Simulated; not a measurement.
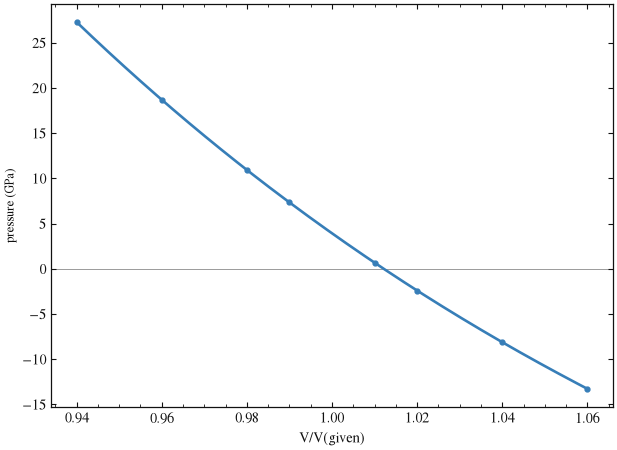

The picture above shows the pressure against V/V(given).

Calculation: periodic Kohn-Sham DFT of a crystal at fixed atoms, scaled to the stated factor times the given cell; pressure positive in compression, energy less spherical unpolarised free atoms. Level: PBEsol.

**For which of these solids was it computed?**
A. SiO₂, P4_2/mnm (No. 136), 7.8 Å³/atom
B. NaCl, Pm-3m (No. 221), 11.7 Å³/atom
C. ZrRh, Pm-3m (No. 221), 17.9 Å³/atom

A, SiO₂: pressure from −13.3 GPa to 27.3 GPa. The others give: NaCl, pressure from 50.5 GPa to 76.1 GPa; ZrRh, pressure from −11.6 GPa to 4.7 GPa.

For NaCl, limits of the calculation: the volumes run don't bracket the minimum of the energy, so any equilibrium value is extrapolated.

For SiO₂, limits of the calculation: PAW files made with PBE; the atomic fractions, and in a volume scan the shape, are frozen while scaling, which makes layered, chain and framework solids too stiff.

For ZrRh, limits of the calculation: PAW files made with PBE.

Time and hardware: 17 timed runs behind this (inputs of 2 to 6 atoms) took 1.7 to 6.3 s of wall time each (median 3.1 s), on 1 to 2 threads of Intel Xeon Platinum 8488C (Sapphire Rapids). The hosts were shared with other jobs. The program was a development build.
